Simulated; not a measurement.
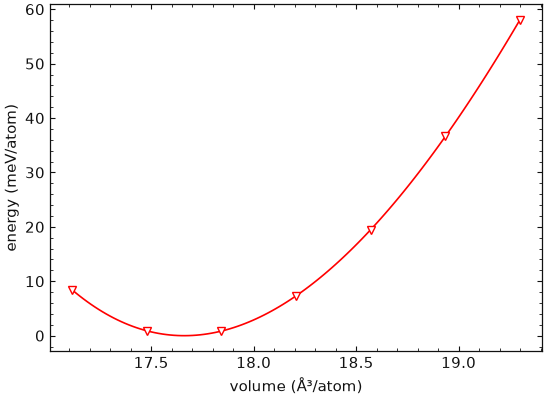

Plotted: energy against volume.

Method: all-electron LAPW DFT, no spin polarisation; energies at scaled volumes of the given cell, shape and fractions fixed, counted from the fit's minimum, third-order Birch-Murnaghan fit. Level: r2SCAN.

For which of these solids was it computed?
A. TiSe₂, P-3m1 (No. 164)
B. Au, Im-3m (No. 229)
C. AlN, Fm-3m (No. 225)

Answer. B, Au: energy from 0.84 meV/atom to 58.06 meV/atom, V0 17.66 Å³/atom, B0 149 GPa. The others give: AlN, energy from 0.04 meV/atom to 43.71 meV/atom, V0 8.234 Å³/atom, B0 274 GPa; TiSe₂, energy from 0.56 meV/atom to 31.58 meV/atom, V0 21.89 Å³/atom, B0 85.8 GPa.

For Au, limits of the calculation: spin-orbit coupling left out, heavy elements.

For TiSe₂, limits of the calculation: the atomic fractions, and in a volume scan the shape, are frozen while scaling, which makes layered, chain and framework solids too stiff.

Timing: 3 timed runs behind this (r2SCAN equation of state) took 26 to 67 s of wall time each, on 1 to 2 threads of various AMD EPYC, Arm Neoverse and Intel Xeon processors. The hosts were shared with other jobs. The program was a development build.
